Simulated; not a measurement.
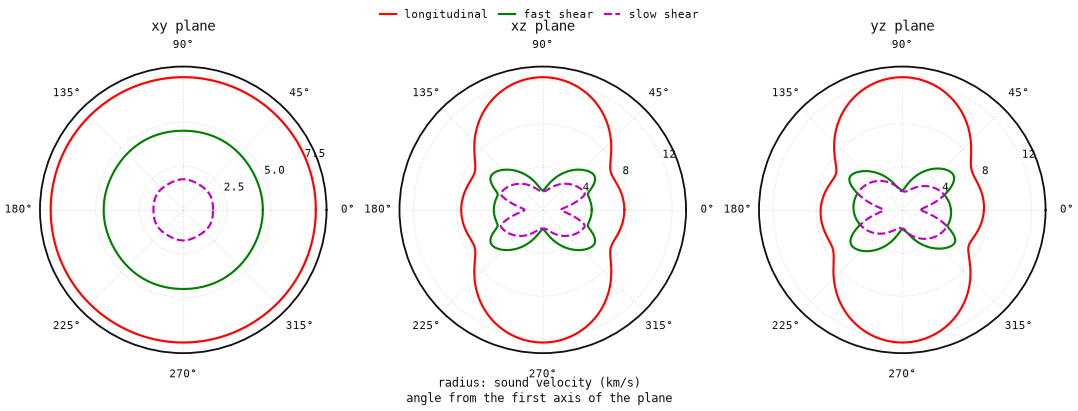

Plotted: sound velocities against the direction of travel in the xy, xz and yz planes, from the elastic constants and the density for MgCN₂, space group R-3m (No. 166).

The given structure:
```
CELL_PARAMETERS angstrom
1.63004 0.94111 4.71568
-1.63004 0.94111 4.71568
0.00000 -1.88221 4.71568
ATOMIC_POSITIONS crystal
Mg 0.00000 0.00000 0.00000
N 0.58662 0.58662 0.58662
N 0.41338 0.41338 0.41338
C 0.50000 0.50000 0.50000
```

How it was computed, with an electronic-structure code: plane-wave DFT, no spin polarisation; elastic constants in Voigt order on the axes of the given cell. Level: LDA.

- k mesh: 6×6×6
- occupations: fixed
- potentials: built-in PAW
- wave cutoff: 420 eV
- density cutoff: 1680 eV
- program settings: xc grid level 1

Q: How fast does sound travel along the Cartesian axes?

A: Along x the longitudinal wave runs at 7.57 km/s and the transverse ones at 4.54 and 1.70 km/s; along y the longitudinal wave runs at 7.57 km/s and the transverse ones at 4.52 and 1.75 km/s; along z the longitudinal wave runs at 12.31 km/s and the transverse ones at 1.77 and 1.77 km/s; along x + y they run at 7.57, 4.53 and 1.72 km/s (density 2.46 g/cm³).

Limits of the calculation: cell stressed by over 3 GPa.

Cost: the LDA elastic-constant run behind this (4 atoms in its input) took 45 s on 2 threads of AMD EPYC 7R43 (Zen 3). The command was `dft run input.yaml --threads 2 --pin off --max-ram 5120MiB --backend cpu --events-out ev --progress --plain --runs-dir out`. The host was shared, so the time is rough. The program was a development build.
